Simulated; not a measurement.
# Geometry relaxation, with input and output: SrAl₂Si₂ (part 1 of 2)

The run: geometry relaxation of SrAl₂Si₂ (P-3m1, 5 atoms in the cell). Method and program: DFT PBE+D3(BJ), scalar-relativistic, plane waves, PAW, no spin polarisation.

The structure derives from a Materials Project entry. Figures and captions count atoms from 1; the log counts them from 0 in places.

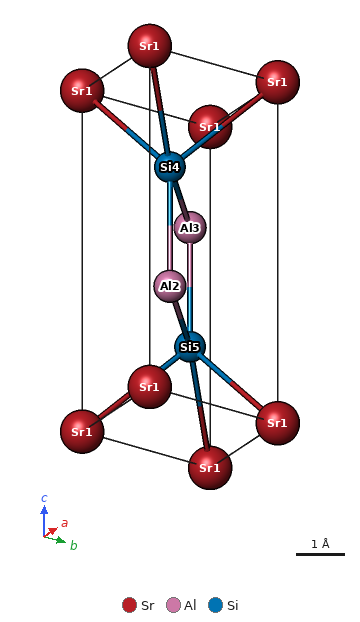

*The starting structure (ball-and-stick view of the cell of the calculation, seen at an oblique angle; atoms are numbered from 1 in the order of the input).*

Near neighbours in the crystal (not all of them lie inside the picture): Sr has 6 Si at 3.18 Å; Al has 4 Si at 2.54 to 2.60 Å; Si has 4 Al at 2.54 to 2.60 Å and 3 Sr at 3.18 Å.

**Input**
```yaml
crystal:
  lattice:
    - [4.2064929474, 0.0, 0.0]
    - [-2.1032464737, 3.6429297533, 0.0]
    - [0.0, 0.0, 7.4328230058]
  atoms:
    - { symbol: Sr, position: [0.0, 0.0, 0.0] }
    - { symbol: Al, position: [0.6666666667, 0.3333333333, 0.3743190535] }
    - { symbol: Al, position: [0.3333333333, 0.6666666667, 0.6256809465] }
    - { symbol: Si, position: [0.6666666667, 0.3333333333, 0.7239371538] }
    - { symbol: Si, position: [0.3333333333, 0.6666666667, 0.2760628462] }
basis:
  ecutwfc: 420
kpoints:
  mp_grid: { grid: [12, 12, 6] }
hamiltonian:
  xc: pbe
  dispersion: d3bj
scf:
  occupations: { method: gaussian, width: 0.1 }
output:
  forces: true
  stress: true
  eigenvalues: true
  write_density: true
  write_potential: true
  elf: true
  volumetric_format: npy
relax:
  adjacent_minimum: "off"
  f_tol: 0.005
  max_steps: 50
  cell: { stress_tol: 0.05 }
```

Machine: 2 threads of Arm Neoverse V2, 24 GiB of memory available, shared host.

Launched with:
```bash
dft run input.yaml --threads 2 --pin off --max-ram 5120MiB --backend cpu --events-out ev --progress --plain --runs-dir out
```

**Log**
```
Engine: dft, aarch64-unknown-linux-gnu
Pseudopotentials: kind: paw
Pseudopotential: Sr, paw, valence charge 10, recommended cutoff 420 eV (normal), Sr.paw
Pseudopotential: Al, paw, valence charge 3, recommended cutoff 420 eV (normal), Al.paw
Pseudopotential: Si, paw, valence charge 4, recommended cutoff 420 eV (normal), Si.paw
Functional definition: PBE
  parameter kappa = 0.804
  parameter beta = 0.06672455060314922
  exchange = pbe_x(kappa = kappa, mu = beta*pi^2/3)
  correlation = pbe_c(beta = beta)
Crystal: 5 atoms, lattice volume = 113.900 Å³
Basis set: ecut = 420 eV, 2251 PW (Γ), exchange–correlation on 60×60×100 points (8 copies of the dense FFT grid, shifted against one another)
Bands: 17, of which v1, the nominal top of the filled ones, is band 12 counted from 1 (11 counted from 0)
Symmetry: 12 space group operations
Space group: P-3m1 (ITA 164), of the structure as read, at distance tolerance 4.8e-5 Å
k-points: 100 of 864
Non-local potential: Sr, projectors of the file, l = 0: 3, l = 1: 2, l = 2: 2
Non-local potential: Al, projectors of the file, l = 0: 2, l = 1: 2, l = 2: 1
Non-local potential: Si, projectors of the file, l = 0: 2, l = 1: 2, l = 2: 2
PAW form: soft (Blöchl's): semilocal exchange-correlation on the pseudo side does not see the compensation charge
PAW one-centre angular grid: Sr, 110 points (default); XC on 64 Gauss nodes
PAW one-centre angular grid: Al, 110 points (default); XC on 64 Gauss nodes
PAW one-centre angular grid: Si, 110 points (default); XC on 64 Gauss nodes
Initial density: superposition of atomic densities (neutral atoms: chi_scale 0, normalization atom), corrected by the library's trained network
Initial wavefunctions: pseudopotential atomic-orbital guess
Functional: x = pbe(κ = 0.804, μ = 0.2195149727645171), c = pbe(β = 0.06672455060314922)
SCF iter   1: F=—  HF=-5893.820634 eV  |F-HF|=—  |Δ(HF+E_count)|=         —  Δρ=1.61e-3  dr2=5.52e-3  ethr=1.77e-3  ⟨swp⟩=8.1  Hψ=12324  notcnv=0
preconditioner: auto → Kerker (q_TF=auto, 2.105 Å⁻¹)  [metal: Δε(μ)=0.034 eV  Ē_g=6.419 eV  σ=0.100 eV  W_gap=0.19  n_scr=22 (ndim 8)  ℏωp=13.9 eV  f_vac=0.000  D(μ)=0.56/eV (n_scr^D=2)]
SCF iter   2: F=—  HF=-5893.821239 eV  |F-HF|=—  |Δ(HF+E_count)|=   6.04e-4  Δρ=1.03e-3  dr2=1.79e-3  ethr=2.30e-5  ⟨swp⟩=2.0  Hψ=3382  notcnv=0
SCF iter   3: F=—  HF=-5893.821150 eV  |F-HF|=—  |Δ(HF+E_count)|=   8.83e-5  Δρ=3.17e-4  dr2=3.08e-4  ethr=7.47e-6  ⟨swp⟩=2.5  Hψ=2456  notcnv=0
SCF iter   4: F=—  HF=-5893.821127 eV  |F-HF|=—  |Δ(HF+E_count)|=   2.36e-5  Δρ=1.18e-4  dr2=8.50e-5  ethr=1.28e-6  ⟨swp⟩=2.1  Hψ=2459  notcnv=0
SCF iter   5: F=—  HF=-5893.821081 eV  |F-HF|=—  |Δ(HF+E_count)|=   4.55e-5  Δρ=3.48e-5  dr2=9.58e-6  ethr=3.54e-7  ⟨swp⟩=2.2  Hψ=1956  notcnv=0
SCF iter   6: F=—  HF=-5893.821080 eV  |F-HF|=—  |Δ(HF+E_count)|=   1.19e-6  Δρ=9.93e-6  dr2=8.15e-7  ethr=3.99e-8  ⟨swp⟩=2.0  Hψ=1935  notcnv=0
SCF iter   7: F=-5893.821080 eV  HF=-5893.821080 eV  |F-HF|=3.81e-8  |Δ(HF+E_count)|=   6.69e-8  Δρ=2.85e-6  dr2=5.35e-8  ethr=4.17e-10  ⟨swp⟩=13.0  Hψ=15495  notcnv=0
SCF 1 converged in 7 iterations: F = -5893.821080 eV  dr2 = 5.35e-8
  greatest PAW one-centre occupation: 0.987 electrons in one spin orbital (limit 2), on the Sr atom at site 0 (counted from 0), in its partial waves of l = 0
relax step   1: F+E_penalty+E_count = -5893.82107995 eV  Δ(F+E_penalty+E_count) = +0.000e0 eV  max|allowed force component| = 1.885e-2 eV/Å  Δτ_max = 0.0000 Å  P = -2.197 GPa  Ω = 113.900 Å³  (7 SCF iters, dr2 threshold 1.00e-7 eV, accepted)
Crystal: 5 atoms, lattice volume = 109.240 Å³
Basis set: ecut = 420 eV, 2071 PW (Γ), exchange–correlation on 60×60×100 points (8 copies of the dense FFT grid, shifted against one another)
Initial density: handed on by an earlier stage of this run
Initial wavefunctions: those handed on with the density
iter 1 solved again at ethr=9.77e-5 eV; its pass at ethr=3.10e-3 eV (dr2=2.35e-2 eV) is discarded
SCF iter   1: F=—  HF=-5893.853558 eV  |F-HF|=—  |Δ(HF+E_count)|=         —  Δρ=1.68e-3  dr2=2.30e-2  ethr=9.77e-5  ⟨swp⟩=1.0  Hψ=12280  notcnv=0
preconditioner: auto → Kerker (q_TF=auto, 2.119 Å⁻¹)  [metal: Δε(μ)=0.034 eV  Ē_g=6.519 eV  σ=0.100 eV  W_gap=0.19  n_scr=22 (ndim 8)  ℏωp=14.2 eV  f_vac=0.000  D(μ)=0.54/eV (n_scr^D=2)]
SCF iter   2: F=—  HF=-5893.850849 eV  |F-HF|=—  |Δ(HF+E_count)|=   2.71e-3  Δρ=1.07e-3  dr2=9.62e-3  ethr=9.59e-5  ⟨swp⟩=1.0  Hψ=1700  notcnv=0
SCF iter   3: F=—  HF=-5893.849015 eV  |F-HF|=—  |Δ(HF+E_count)|=   1.83e-3  Δρ=2.50e-4  dr2=1.90e-4  ethr=4.01e-5  ⟨swp⟩=2.0  Hψ=2086  notcnv=0
SCF iter   4: F=—  HF=-5893.848963 eV  |F-HF|=—  |Δ(HF+E_count)|=   5.21e-5  Δρ=7.72e-5  dr2=1.35e-5  ethr=7.90e-7  ⟨swp⟩=2.5  Hψ=2535  notcnv=0
SCF iter   5: F=—  HF=-5893.848969 eV  |F-HF|=—  |Δ(HF+E_count)|=   6.80e-6  Δρ=2.12e-5  dr2=8.14e-7  ethr=5.62e-8  ⟨swp⟩=2.2  Hψ=2423  notcnv=0
SCF iter   6: F=-5893.848970 eV  HF=-5893.848970 eV  |F-HF|=2.19e-8  |Δ(HF+E_count)|=   7.30e-7  Δρ=5.15e-6  dr2=3.46e-8  ethr=2.08e-9  ⟨swp⟩=12.9  Hψ=15135  notcnv=0
SCF 2 converged in 6 iterations: F = -5893.848970 eV  dr2 = 3.46e-8
relax step   2: F+E_penalty+E_count = -5893.84897013 eV  Δ(F+E_penalty+E_count) = -2.789e-2 eV  max|allowed force component| = 9.482e-2 eV/Å  Δτ_max = 0.0271 Å  P = +0.202 GPa  Ω = 109.240 Å³  energy of the carried Pulay correction = +6.628e-4 eV  (6 SCF iters, dr2 threshold 5.00e-7 eV, accepted)
Crystal: 5 atoms, lattice volume = 109.799 Å³
Basis set: ecut = 420 eV, 2083 PW (Γ), exchange–correlation on 60×60×100 points (8 copies of the dense FFT grid, shifted against one another)
iter 1 solved again at ethr=4.77e-6 eV; its pass at ethr=3.10e-3 eV (dr2=1.14e-3 eV) is discarded
SCF iter   1: F=—  HF=-5893.850934 eV  |F-HF|=—  |Δ(HF+E_count)|=         —  Δρ=4.48e-4  dr2=1.15e-3  ethr=4.77e-6  ⟨swp⟩=2.0  Hψ=11938  notcnv=0
preconditioner: auto → Kerker (q_TF=auto, 2.118 Å⁻¹)  [metal: Δε(μ)=0.039 eV  Ē_g=6.528 eV  σ=0.100 eV  W_gap=0.21  n_scr=22 (ndim 8)  ℏωp=14.2 eV  f_vac=0.000  D(μ)=0.52/eV (n_scr^D=2)]
SCF iter   2: F=—  HF=-5893.850807 eV  |F-HF|=—  |Δ(HF+E_count)|=   1.27e-4  Δρ=2.58e-4  dr2=3.93e-4  ethr=4.77e-6  ⟨swp⟩=1.0  Hψ=1700  notcnv=0
SCF iter   3: F=—  HF=-5893.850672 eV  |F-HF|=—  |Δ(HF+E_count)|=   1.35e-4  Δρ=4.41e-5  dr2=1.16e-5  ethr=1.64e-6  ⟨swp⟩=2.0  Hψ=2010  notcnv=0
SCF iter   4: F=—  HF=-5893.850669 eV  |F-HF|=—  |Δ(HF+E_count)|=   2.82e-6  Δρ=1.66e-5  dr2=5.17e-7  ethr=2.08e-9  ⟨swp⟩=11.9  Hψ=15708  notcnv=0
SCF iter   5: F=-5893.850669 eV  HF=-5893.850669 eV  |F-HF|=1.20e-8  |Δ(HF+E_count)|=   2.09e-8  Δρ=4.74e-6  dr2=5.64e-8  ethr=2.08e-9  ⟨swp⟩=9.6  Hψ=11197  notcnv=0
SCF 3 converged in 5 iterations: F = -5893.850669 eV  dr2 = 5.64e-8
relax step   3: F+E_penalty+E_count = -5893.85066900 eV  Δ(F+E_penalty+E_count) = -1.699e-3 eV  max|allowed force component| = 1.848e-2 eV/Å  Δτ_max = 0.0122 Å  P = -0.030 GPa  Ω = 109.799 Å³  energy of the carried Pulay correction = +5.819e-4 eV  (5 SCF iters, dr2 threshold 5.00e-7 eV, accepted)
Crystal: 5 atoms, lattice volume = 109.760 Å³
iter 1 solved again at ethr=1.43e-7 eV; its pass at ethr=3.10e-3 eV (dr2=3.42e-5 eV) is discarded
SCF iter   1: F=—  HF=-5893.850797 eV  |F-HF|=—  |Δ(HF+E_count)|=         —  Δρ=8.60e-5  dr2=3.52e-5  ethr=1.43e-7  ⟨swp⟩=2.7  Hψ=11649  notcnv=0
preconditioner: auto → Kerker (q_TF=auto, 2.118 Å⁻¹)  [metal: Δε(μ)=0.046 eV  Ē_g=6.525 eV  σ=0.100 eV  W_gap=0.25  n_scr=22 (ndim 8)  ℏωp=14.2 eV  f_vac=0.000  D(μ)=0.52/eV (n_scr^D=2)]
SCF iter   2: F=—  HF=-5893.850731 eV  |F-HF|=—  |Δ(HF+E_count)|=   6.66e-5  Δρ=5.01e-5  dr2=1.18e-5  ethr=1.43e-7  ⟨swp⟩=1.0  Hψ=1700  notcnv=0
SCF iter   3: F=—  HF=-5893.850730 eV  |F-HF|=—  |Δ(HF+E_count)|=   8.16e-7  Δρ=7.62e-6  dr2=3.24e-7  ethr=4.92e-8  ⟨swp⟩=2.0  Hψ=2050  notcnv=0
SCF iter   4: F=-5893.850730 eV  HF=-5893.850730 eV  |F-HF|=4.48e-9  |Δ(HF+E_count)|=   6.42e-8  Δρ=2.78e-6  dr2=1.59e-8  ethr=8.89e-11  ⟨swp⟩=8.2  Hψ=11821  notcnv=0
SCF 4 converged in 4 iterations: F = -5893.850730 eV  dr2 = 1.59e-8
relax step   4: F+E_penalty+E_count = -5893.85072981 eV  Δ(F+E_penalty+E_count) = -6.081e-5 eV  max|allowed force component| = 5.125e-3 eV/Å  Δτ_max = 0.0024 Å  P = -0.010 GPa  Ω = 109.760 Å³  energy of the carried Pulay correction = +5.875e-4 eV  (4 SCF iters, dr2 threshold 2.13e-8 eV, accepted)
Crystal: 5 atoms, lattice volume = 109.745 Å³
iter 1 solved again at ethr=4.89e-9 eV; its pass at ethr=3.10e-3 eV (dr2=1.17e-6 eV) is discarded
SCF iter   1: F=—  HF=-5893.850798 eV  |F-HF|=—  |Δ(HF+E_count)|=         —  Δρ=3.05e-5  dr2=1.48e-6  ethr=4.89e-9  ⟨swp⟩=3.1  Hψ=12623  notcnv=0
preconditioner: auto → Kerker (q_TF=auto, 2.118 Å⁻¹)  [metal: Δε(μ)=0.046 eV  Ē_g=6.526 eV  σ=0.100 eV  W_gap=0.25  n_scr=22 (ndim 8)  ℏωp=14.2 eV  f_vac=0.000  D(μ)=0.52/eV (n_scr^D=2)]
SCF iter   2: F=—  HF=-5893.850737 eV  |F-HF|=—  |Δ(HF+E_count)|=   6.13e-5  Δρ=1.72e-5  dr2=4.55e-7  ethr=4.89e-9  ⟨swp⟩=2.0  Hψ=2425  notcnv=0
SCF iter   3: F=—  HF=-5893.850737 eV  |F-HF|=—  |Δ(HF+E_count)|=   1.14e-7  Δρ=1.94e-6  dr2=5.78e-9  ethr=1.89e-9  ⟨swp⟩=2.5  Hψ=2459  notcnv=0
SCF iter   4: F=-5893.850737 eV  HF=-5893.850737 eV  |F-HF|=3.45e-10  |Δ(HF+E_count)|=  8.42e-10  Δρ=6.40e-7  dr2=7.87e-10  ethr=6.84e-12  ⟨swp⟩=8.0  Hψ=9753  notcnv=0
SCF 5 converged in 4 iterations: F = -5893.850737 eV  dr2 = 7.87e-10
relax step   5: F+E_penalty+E_count = -5893.85073672 eV  Δ(F+E_penalty+E_count) = -6.908e-6 eV  max|allowed force component| = 5.060e-4 eV/Å  Δτ_max = 0.0007 Å  P = +0.002 GPa  Ω = 109.745 Å³  energy of the carried Pulay correction = +5.897e-4 eV  (4 SCF iters, dr2 threshold 1.64e-9 eV, accepted)
Initial wavefunctions: pseudopotential atomic-orbital guess (no wavefunctions were taken with the density)
iter 1 solved again at ethr=3.45e-6 eV; its pass at ethr=3.10e-3 eV (dr2=8.29e-4 eV) is discarded
SCF iter   1: F=—  HF=-5893.850316 eV  |F-HF|=—  |Δ(HF+E_count)|=         —  Δρ=1.84e-5  dr2=3.87e-8  ethr=3.45e-6  ⟨swp⟩=3.4  Hψ=16829  notcnv=0
eigensolver tolerance schedule: the retry pair's looser diagonalisation over-reported the residual by 21410.73 of it (diagonalisation noise at an unbounded share of the residual, at the tolerance the schedule requests for it); recorded, not acted on — ethr = c·dr2/N_el stays at c = 1.0e-1
SCF iter   2: F=—  HF=-5893.850255 eV  |F-HF|=—  |Δ(HF+E_count)|=   6.10e-5  Δρ=9.87e-6  dr2=1.18e-8  ethr=1.61e-10  ⟨swp⟩=3.7  Hψ=4505  notcnv=0
SCF iter   3: F=—  HF=-5893.850255 eV  |F-HF|=—  |Δ(HF+E_count)|=   1.84e-7  Δρ=1.46e-6  dr2=5.27e-10  ethr=4.92e-11  ⟨swp⟩=2.0  Hψ=2901  notcnv=0
SCF iter   4: F=—  HF=-5893.850255 eV  |F-HF|=—  |Δ(HF+E_count)|=   3.71e-9  Δρ=4.06e-7  dr2=1.45e-10  ethr=2.19e-12  ⟨swp⟩=2.0  Hψ=2499  notcnv=0
SCF iter   5: F=-5893.850255 eV  HF=-5893.850255 eV  |F-HF|=5.46e-12  |Δ(HF+E_count)|=  9.73e-11  Δρ=7.81e-8  dr2=1.44e-11  ethr=1.00e-12  ⟨swp⟩=8.0  Hψ=10017  notcnv=0
SCF 6 converged in 5 iterations: F = -5893.850255 eV  dr2 = 1.44e-11
relax step   6: F+E_penalty+E_count = -5893.85025545 eV  Δ(F+E_penalty+E_count) = +4.813e-4 eV  max|allowed force component| = 4.816e-4 eV/Å  Δτ_max = 0.0000 Å  P = -0.007 GPa  Ω = 109.745 Å³  stress off target by 1.47e-2 GPa  SCF on the basis re-selected at this cell (its energy is not comparable with the rows above)  (5 SCF iters)
```

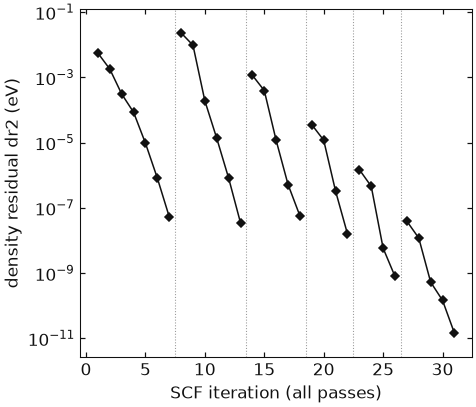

*Convergence of the self-consistent field: density residual dr2 against the SCF iteration. The dotted lines part the SCF passes of the relaxation: geometry steps, rejected trials and re-solves on a re-selected basis.*

The 6 passes take 4 to 7 iterations each, 31 in all.

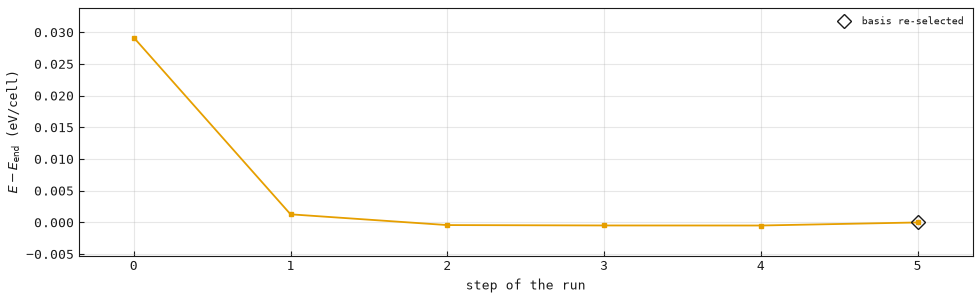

*Progress of the relaxation, step by step (the first geometry is step 0 here and step 1 in the log).*

Timing: the PBE+D3(BJ) cell relaxation behind this (5 atoms in its input) needed 40 s (wall time) on 2 threads of Arm Neoverse V2. The machine was shared with other jobs. The program was a development build.
